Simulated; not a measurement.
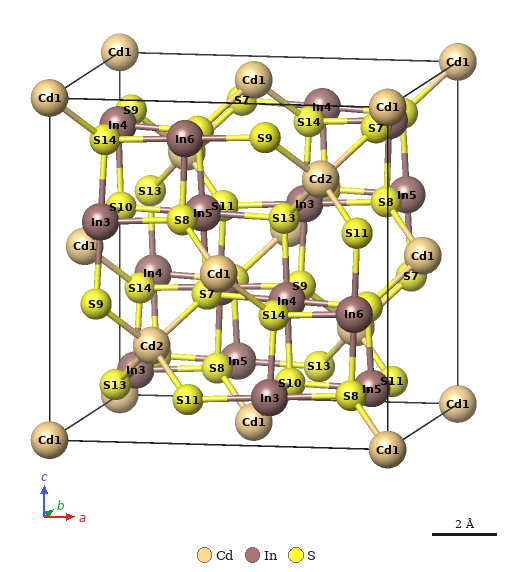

This is the input geometry for a relaxation of a crystal of CdIn₂S₄ (set up in Fd-3m). A ball-and-stick model of the conventional cell (4 times the calculation's cell), seen slightly off an axis. Lengths and directions refer to the drawn axes.

The start goes back to a measured structure.

Level of theory: DFT, PAW plane waves, PBE.

Input
```yaml
crystal:
  lattice:
    - [0.0, 5.44763, 5.44763]
    - [5.44763, 0.0, 5.44763]
    - [5.44763, 5.44763, 0.0]
  atoms:
    - { symbol: Cd, position: [0.0, 0.0, 0.0] }
    - { symbol: Cd, position: [0.25, 0.25, 0.25] }
    - { symbol: In, position: [0.625, 0.625, 0.625] }
    - { symbol: In, position: [0.125, 0.625, 0.625] }
    - { symbol: In, position: [0.625, 0.625, 0.125] }
    - { symbol: In, position: [0.625, 0.125, 0.625] }
    - { symbol: S, position: [0.386, 0.386, 0.386] }
    - { symbol: S, position: [0.408, 0.864, 0.864] }
    - { symbol: S, position: [0.386, 0.386, 0.842] }
    - { symbol: S, position: [0.864, 0.408, 0.864] }
    - { symbol: S, position: [0.842, 0.386, 0.386] }
    - { symbol: S, position: [0.864, 0.864, 0.864] }
    - { symbol: S, position: [0.386, 0.842, 0.386] }
    - { symbol: S, position: [0.864, 0.864, 0.408] }
  symmetry: { tolerance: 0.0003 }
kpoints:
  mp_grid: { grid: [4, 4, 4], shift: [0, 0, 0] }
magnetization:
  spin_polarized: false
scf:
  occupations: { method: fermi_dirac }
  lower_state_search: "off"
hamiltonian:
  pseudopotentials: { kind: paw }
  xc: pbe
basis:
  ecutwfc: 420
  fft_grid_basis: typed
relax:
  max_steps: 60
  cell: { p_target: 0.0 }
output:
  forces: true
  stress: true
  eigenvalues: true
  bader: true
  populations: true
  elf: true
  write_potential: true
  volumetric_format: npy
  dos:
    e_range: [-12, 8]
    de: 0.05
    projected: { site_lists: { Cd: [Cd], In: [In], S: [S] } }
  write_density: true
checkpoint:
  read: saved_state
```

Run as
```bash
dft run input.yaml --threads 2 --pin off --max-ram 3584MiB --backend cpu --events-out ev --progress --plain --runs-dir out
```

**Predict the outcome.**

The largest moves relative to the cell, 0.026 Å, are those of 8 atoms (S7, S8, S9, S10 and others). S13 goes along [1 −1 1]. Cd and In stay in place. The drawn cell changes as follows: a = b = c 10.895 → 11.017 Å (+1.1 %); the volume changes by +3.4 %. Among the contacts that change: In3–S10 2.609 → 2.652 Å. The space group stays Fd-3m (No. 227). The energy falls by 10.0 meV per atom in 3 accepted moves (4 points after the start). The largest force component goes from 0.28 to 0.00069 eV/Å. The pressure goes from 2.81 to 0.00 GPa. At 1 point the geometry stayed and the basis and grid were re-selected for the new cell (energy shift of 0.2 meV per atom at most each time). The run took 89 s on 2 threads of Arm Neoverse V2, with other jobs on the host, peak memory 0.79 GiB.

The end point in the same view:

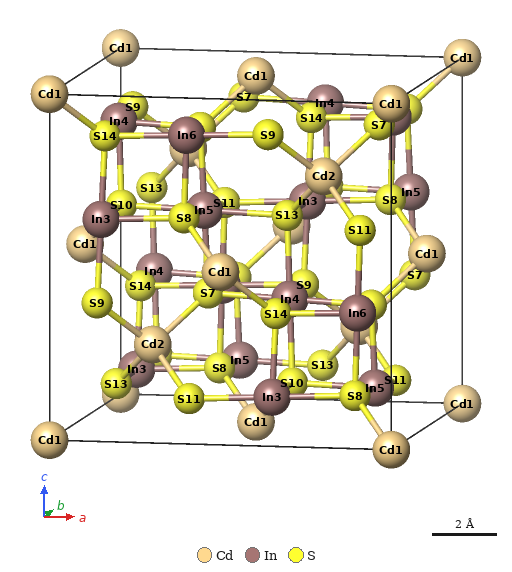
